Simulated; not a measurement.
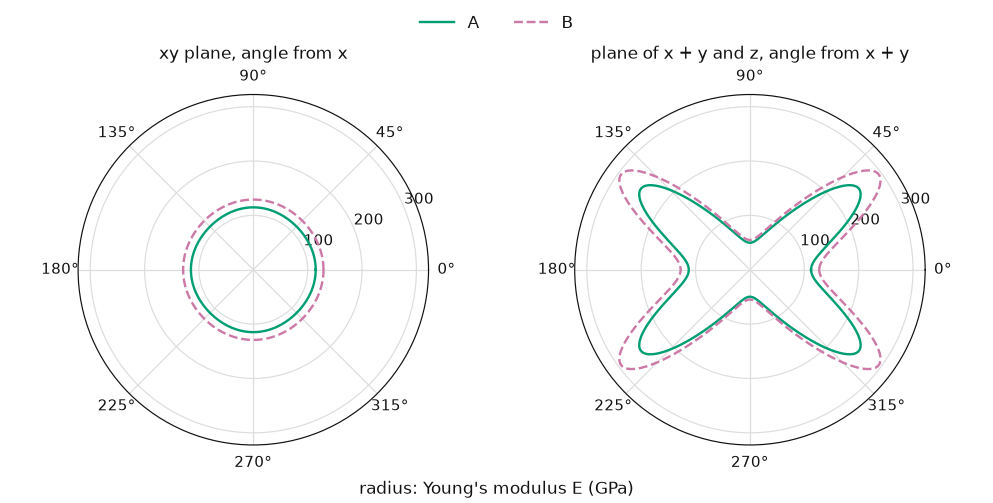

The figure compares two calculations of the directional Young's modulus. The first is for ZnNi, space group P4/mmm (No. 123).

Cell as given: a = 2.628 Å, b = 2.628 Å, c = 3.187 Å, α = 90.00°, β = 90.00°, γ = 90.00°; 2 atoms.

Computed with an electronic-structure code: elastic stress-strain coefficients at zero temperature from small strains of the given cell, Voigt order xx yy zz yz xz xy, Cartesian axes of the cell vectors; plane waves with PAW datasets, Γ-centred k mesh. Level: PBEsol, no spin polarisation.

| setting | value |
| --- | --- |
| wave cutoff | 420 eV |
| k mesh | 16×16×14 |
| occupations | Fermi–Dirac |
| smearing width | 0.15 eV |
| ions | relaxed |
| strain amplitude | 0.005 |

In the second, the cell is expanded by 4.3 % in volume, to 11.48 Å³/atom, with its shape relaxed.

### Which of A and B is the second calculation, and what did the change do?

A. The bulk modulus falls from 209.2 to 171.2 GPa (−18 %), the shear modulus falls from 75.3 to 65.4 GPa (−13 %), the least Young's modulus over all directions falls from 54.8 to 49.6 GPa (−9.5 %) and the largest falls from 298.5 to 254.7 GPa (−15 %). The shift of the bulk modulus amounts to a pressure derivative K′ = −d ln K/d ln V of 4.74.

For both, limits of the calculation: metal sensitive to the k mesh; no spin polarisation, a magnetic state may lie lower.

Cost: of two timed runs behind this (PBEsol elastic-constant; inputs of 2 atoms), the shorter needed 3.8 min of wall time and the longer 4.5 min, on one thread of Arm Neoverse V2. Launch command: `dft run input.yaml --threads 1 --pin off --max-ram 3072MiB --backend cpu --events-out ev --progress --plain --runs-dir out`. The hosts were shared, so the times are rough. The program was a development build.
